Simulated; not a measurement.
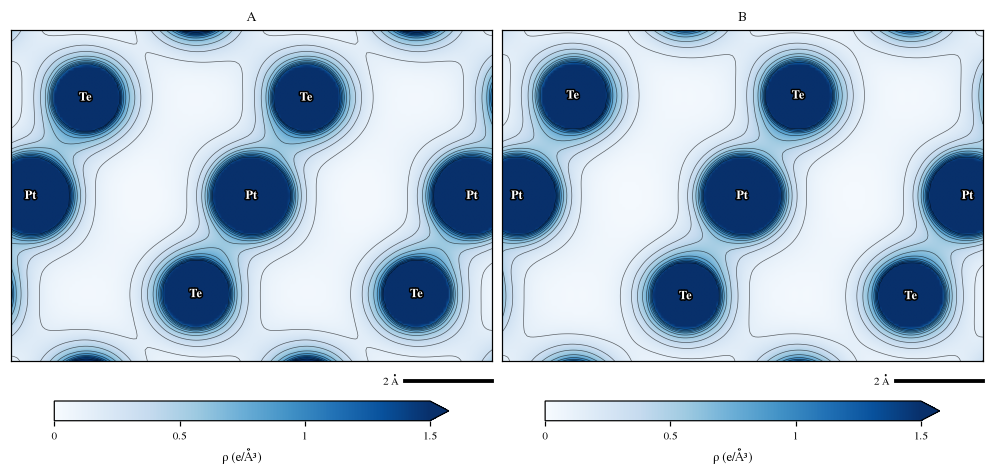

Te$_{2}$Pt. The valence charge density (pseudo) of two cells that differ in size, on the (110) plane of each (indices in the axes of the calculation cell), at one length scale and on one colour scale; one has 22.7 and the other 24.1 Å³ an atom.

Method: Kohn-Sham DFT of a periodic cell, PBE, built-in PAW.

The density is the valence pseudo-density of a PAW calculation; it isn't the true density close to the nuclei.

### Which panel shows the smaller cell, and what does the compression change?

Panel A is the smaller cell, by 6 % in volume. From the larger cell to the smaller, the shortest Te–Pt contact goes from 2.66 to 2.60 Å, and the density at its midpoint from 0.52 to 0.57 e/Å³; the pressure goes from 9 to 18 GPa.

Timing: of two timed runs behind this (PBE single point; inputs of 3 atoms), the shorter took 3.5 s of wall time and the longer 4.3 s, on 2 threads of Intel Xeon at 2.7 GHz. The hosts were shared, so the times are rough. The program was a development build.
